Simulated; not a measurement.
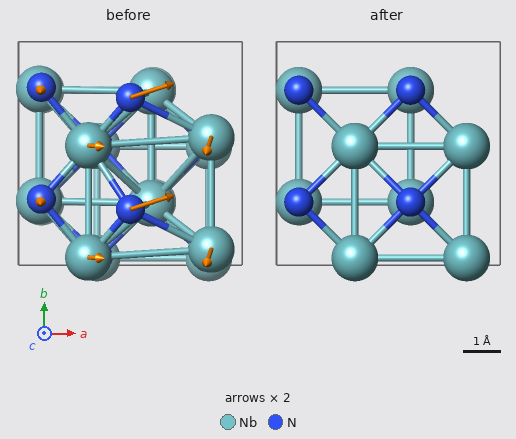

The structure of a slab of composition NbN (cut from the Fm-3m phase) before (left) and after (right) a constrained relaxation, at one scale. The orange arrows give the displacements, magnified 2 times.

Style: ball-and-stick. Shown: the 1 × 2 repeat of the cell, outlined in the plane, without the vacuum (origin shifted), along the c axis.

Case: upper atoms moved at random (sigma 0.25 Å), then relaxed. The slab is the (1 0 0) face of NbN. 8 atoms are held fixed.

These are results of DFT PBEsol, scalar-relativistic, plane waves, PAW, not measurements.

Input
```yaml
crystal:
  lattice:
    - [6.19495759, 0.0, 0.0]
    - [0.0, 3.097478795, 0.0]
    - [0.0, 0.0, 21.5707447816]
  atoms:
    - { symbol: Nb, position: [0.5, 0.0, 0.3476931407] }
    - { symbol: Nb, position: [0.0, 0.0, 0.3476931407] }
    - { symbol: "N", position: [0.25, 0.5, 0.3476931407] }
    - { symbol: "N", position: [0.75, 0.5, 0.3476931407] }
    - { symbol: Nb, position: [0.75, 0.5, 0.4492310469] }
    - { symbol: Nb, position: [0.25, 0.5, 0.4492310469] }
    - { symbol: "N", position: [0.5, 0.0, 0.4492310469] }
    - { symbol: "N", position: [0.0, 0.0, 0.4492310469] }
    - { symbol: Nb, position: [-0.0085972911, 0.0118101662, 0.5513651581] }
    - { symbol: Nb, position: [0.4930802861, -0.0108986521, 0.554280509] }
    - { symbol: "N", position: [0.741758284, 0.5061223781, 0.5511426673] }
    - { symbol: "N", position: [0.2559105016, 0.5127534262, 0.5531533841] }
    - { symbol: Nb, position: [0.211723837, 0.5058845595, 0.6380060117] }
    - { symbol: Nb, position: [0.7609524154, 0.5773978351, 0.6251164921] }
    - { symbol: "N", position: [0.0012559275, 0.0264556355, 0.6505606104] }
    - { symbol: "N", position: [0.3992454578, -0.0646894239, 0.6673932536] }
basis:
  ecutwfc: 420
kpoints:
  mp_grid: { grid: [6, 11, 1] }
hamiltonian:
  xc: pbesol
scf:
  occupations: { method: gaussian, width: 0.1 }
output:
  forces: true
  eigenvalues: true
  write_density: true
  write_potential: true
  elf: true
  volumetric_format: npy
relax:
  adjacent_minimum: "off"
  f_tol: 0.02
  max_steps: 90
  constraints: [{ sites: [0, 1, 2, 3, 4, 5, 6, 7] }]
efield:
  axis: 3
  dipole_correction: true
  ramp_width: 0.04
```

Run as
```bash
dft run input.yaml --threads 4 --pin off --max-ram 10240MiB --backend cpu --events-out ev --progress --plain --runs-dir out
```

Summarise the run.

The atom that moves furthest is N16 (0.66 Å at 78° to the normal (−c side)). By element the largest moves are N 0.66 Å, Nb 0.53 Å. The cell stays as it was. Some distances before and after: Nb14–N16 3.132 → 2.210 Å, Nb14–N16 (another image) 2.661 → 2.210 Å, N11–Nb14 1.615 → 2.054 Å, Nb9–Nb14 2.526 → 2.964 Å. New near contacts form, among them: Nb14–N16 (3.13 → 2.21 Å). Among the angles between lasting bonds that change: Nb13–N16–Nb14 132.7° → 164.1°, Nb10–N16–Nb14 60.0° → 82.0°, Nb13–N15–Nb13 98.6° → 88.8°. Over 5 geometry steps the energy falls by 5.875 eV per cell of the calculation. The largest force component left free by the constraints goes from 19 to 0.0075 eV/Å.

Run time: the PBEsol relaxation behind this (16 atoms in its input) took 2.2 min of wall time on 4 threads of Intel Xeon 6975P-C (Granite Rapids), with a peak memory of 1.7 GiB. The host was shared with other jobs. The program was a development build.
